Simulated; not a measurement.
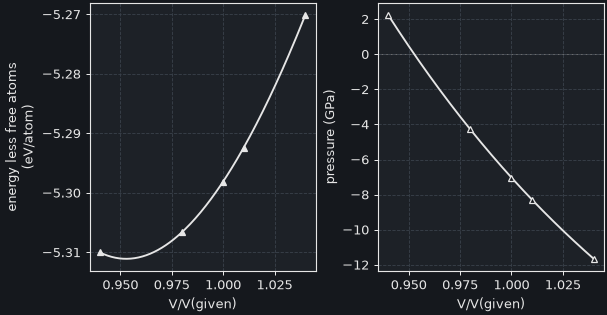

Plotted: energy less free atoms and pressure against V/V(given) for ZnO, space group P6_3mc (No. 186).

Cell as given: a = 3.249 Å, b = 3.249 Å, c = 5.204 Å, α = 90.00°, β = 90.00°, γ = 120.00°; 4 atoms.

Method: periodic Kohn-Sham DFT of a crystal at fixed atoms, scaled to the stated factor times the given cell; pressure positive in compression, energy less spherical unpolarised free atoms. Level: LDA.

method all-electron LAPW; relativity scalar; k mesh 8×8×5; occupations Fermi–Dirac; smearing width 0.01 eV; basis error target 0.5 (meV/atom); nucleus Gaussian.

V(given) is 11.90 Å³/atom.

The numbers behind the figure:

| V/V(given) | energy less free atoms (eV/atom) | pressure (GPa) |
| --- | --- | --- |
| 0.94 | −5.3100 | 2.2 |
| 0.98 | −5.3066 | −4.3 |
| 1.00 | −5.2981 | −7.0 |
| 1.01 | −5.2924 | −8.3 |
| 1.04 | −5.2701 | −11.7 |

Note: the atomic fractions, and in a volume scan the shape, are frozen while scaling, which makes layered, chain and framework solids too stiff.

Time and hardware: 5 timed runs behind this (inputs of 4 atoms) took 66 to 93 s of wall time each (median 69 s), on one thread of Arm Neoverse V1. Launch command: `dft run input.yaml --threads 1 --pin off --max-ram 4096MiB --backend cpu --events-out ev --progress --plain --runs-dir out`. The hosts were shared, and the program was a development build.
